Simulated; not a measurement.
The structure in question:

```cif
data_structure
_symmetry_space_group_name_H-M 'P 1'
_symmetry_Int_Tables_number 1
_cell_length_a 4.6065
_cell_length_b 4.6065
_cell_length_c 3.3790
_cell_angle_alpha 90.000
_cell_angle_beta 90.000
_cell_angle_gamma 90.000
_cell_volume 71.70
loop_
_atom_site_label
_atom_site_type_symbol
_atom_site_fract_x
_atom_site_fract_y
_atom_site_fract_z
_atom_site_occupancy
W1 W 0.50000 0.50000 0.50000 1
W2 W 0.00000 0.00000 0.00000 1
O1 O 0.79951 0.79951 0.50000 1
O2 O 0.20049 0.20049 0.50000 1
O3 O 0.70049 0.29951 0.00000 1
O4 O 0.29951 0.70049 0.00000 1
```

> Say what kind of structure these coordinates give.

Formula: WO2. Space group: P4_2/mnm (No. 136). Lattice: primitive tetragonal. The structure is of the kind named rutile. In the cell are 2 W, 4 O, which makes 2 formula units. Around each W lie six O in a distorted octahedral arrangement at 1.95 to 2.14 Å. Each O atom is coordinated by three W at 1.95 to 2.14 Å. Some metal-metal contacts may not be counted. The bonds build a three-dimensional framework.

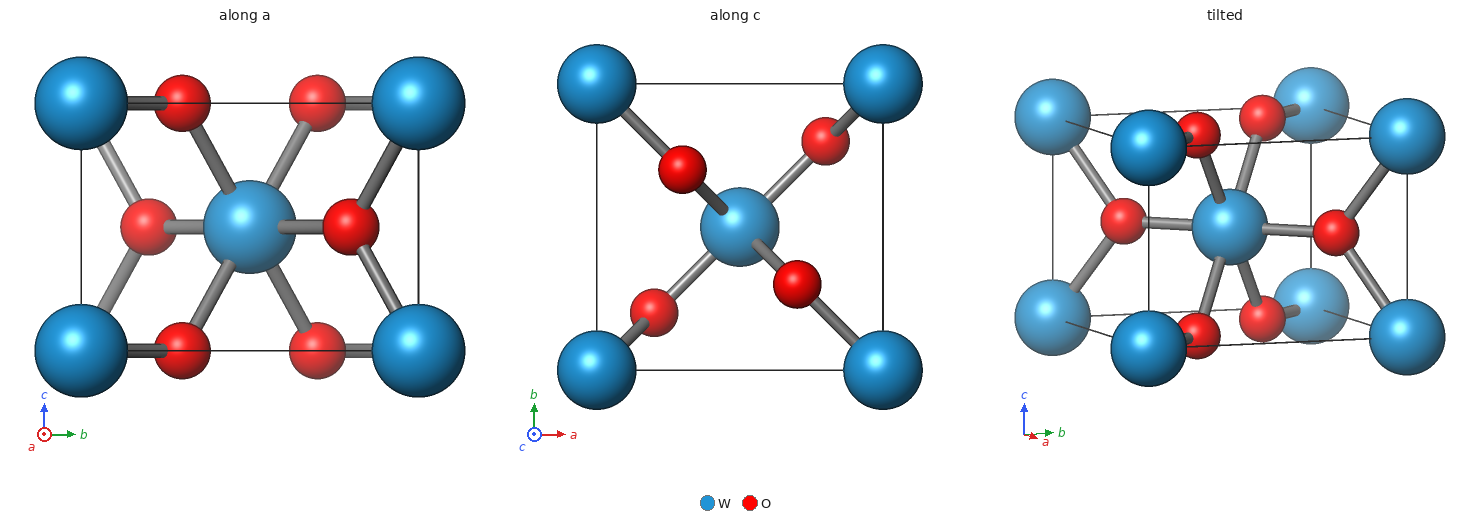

The crystal in a ball-and-stick representation, seen along the a axis, along the c axis and slightly off an axis. One conventional unit cell is outlined, and atoms on its boundary appear in each equivalent place. Colours: tungsten blue, oxygen red.

The structure comes from a structure listed in the Materials Project, with elements exchanged, so it need not be a known form of the compound. Earlier steps of the study may have refined or changed the cell and positions. The program was used for an electronic-structure calculation on it.

The run behind this (6 atoms in its input, 2 SCF iterations) took 18 s of wall time on one thread of Arm Neoverse V2, with a peak memory of 0.43 GiB. Command: `dft run input.yaml --threads 1 --pin off --max-ram 2560MiB --backend cpu --events-out ev --progress --plain --runs-dir out`. The host was shared, and the program was a development build.
